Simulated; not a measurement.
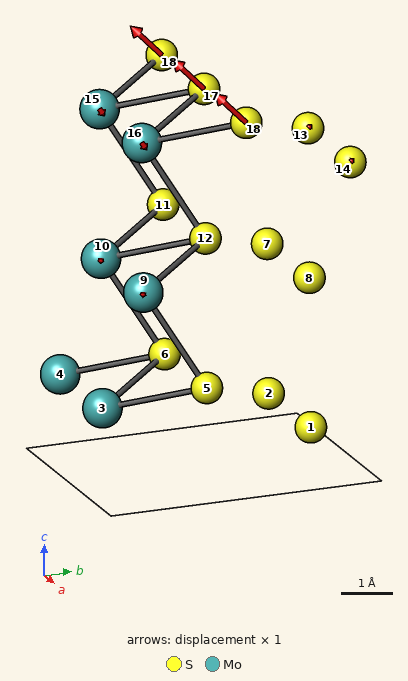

This is a constrained relaxation of a slab of composition MoS2 (cut from the R-3m phase). The starting structure is drawn; red arrows show the displacements, at their true length.

Style: ball-and-stick. Shown: the cell of the calculation, outlined in the plane, without the vacuum (origin shifted), slightly off an axis.

Case: clean slab, lower half held. The slab is the (1 0 1) face of MoS2. 8 atoms are held fixed.

These are results of DFT PBE+D3(BJ), scalar-relativistic, plane waves, PAW, not measurements. Settings: plane-wave cutoff 420 eV; k-point mesh 5 × 5 × 1; occupations gaussian; smearing width 0.1 eV; no spin polarisation; dipole correction; atoms relaxed in a fixed cell; force threshold 0.03 eV/Å; at most 70 steps.

### What did the optimiser do to the structure, and how much energy did it gain?

The energy falls by 2.234 eV per cell of the calculation in 6 accepted moves (7 points after the start). The largest force component left free by the constraints goes from 2.6 to 0.015 eV/Å. The line search rejected the trial step at point 6 of the run, counted from 0. The largest moves, 0.93 Å, are those of S17 and S18. S17 goes at 46° to the normal (+c side). Largest moves by element: S 0.93 Å, Mo 0.20 Å. The cell doesn't change. Near-neighbour distances that change, for instance: S11–Mo15 2.417 → 2.248 Å, Mo10–S13 2.417 → 2.529 Å, Mo3–Mo10 3.133 → 3.033 Å, S5–Mo9 2.417 → 2.327 Å. Bond angles that change, for instance: S13–Mo16–S18 180.0° → 147.6°, S12–Mo16–S17 80.8° → 107.8°, S13–Mo16–S17 99.2° → 87.9°. Cost: 2.4 min on 4 threads of Intel(R) Xeon(R) 6975P-C (Granite Rapids), on a shared host, peak memory 2.4 GiB.
